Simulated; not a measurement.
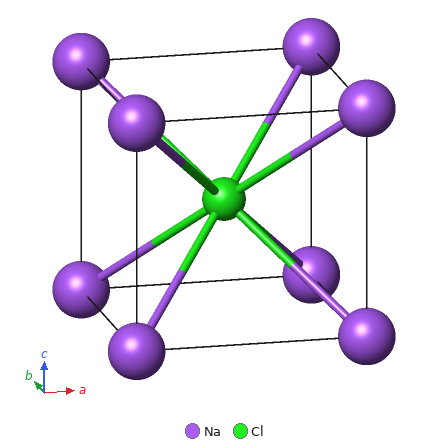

System: NaCl, space group Pm-3m (No. 221). The picture shows the cell.

The given structure:
```yaml
crystal:
  lattice:
    - [3.50219, 0.00000, 0.00000]
    - [0.00000, 3.50219, 0.00000]
    - [0.00000, 0.00000, 3.50219]
  atoms:
    - { symbol: Na, position: [0.00000, 0.00000, 0.00000] }
    - { symbol: Cl, position: [0.50000, 0.50000, 0.50000] }
```

Computed with an electronic-structure code: one atom of a crystal moved over a plane, all else fixed, by plane-wave density functional theory with PAW datasets, free energies less that of the undisturbed cell. Level: PBE, no spin polarisation.

wave cutoff 420 eV; k mesh 6×6×6; occupations Gaussian; smearing width 0.05 eV; k shift (0, 0, 0) (mesh steps); start as given; moved atom 1; direction 1 (0.7071, 0.7071, 0) (Cartesian unit vector); direction 2 (0, 0, 1) (Cartesian unit vector).

Predict the map of the energy change over displacement d2 and displacement d1. The grid: displacement d2 −0.2, −0.1, 0, 0.1, 0.2 Å; displacement d1 −0.2, −0.1, 0, 0.1, 0.2 Å.

At the origin the energy is lower than all eight neighbouring grid points, so a minimum lies at or close to the given structure. The energy change is least, 0.0000 eV/cell, at displacement d2 of 0 Å and displacement d1 of 0 Å, and largest, 0.0172 eV/cell, at displacement d2 of −0.2 Å and displacement d1 of −0.2 Å (and at equivalent points).

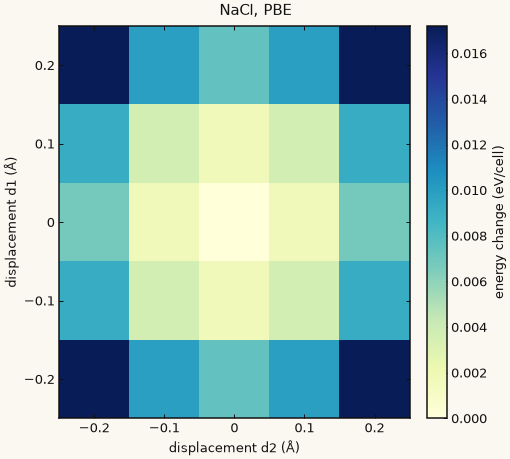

Note: reference crystal is not relaxed.

Run times: 9 of the runs behind this (PBE single point; inputs of 2 atoms) took 0.55 to 1.8 s of wall time each (median 1.5 s), on one thread (processor not recorded). The program was a development build.
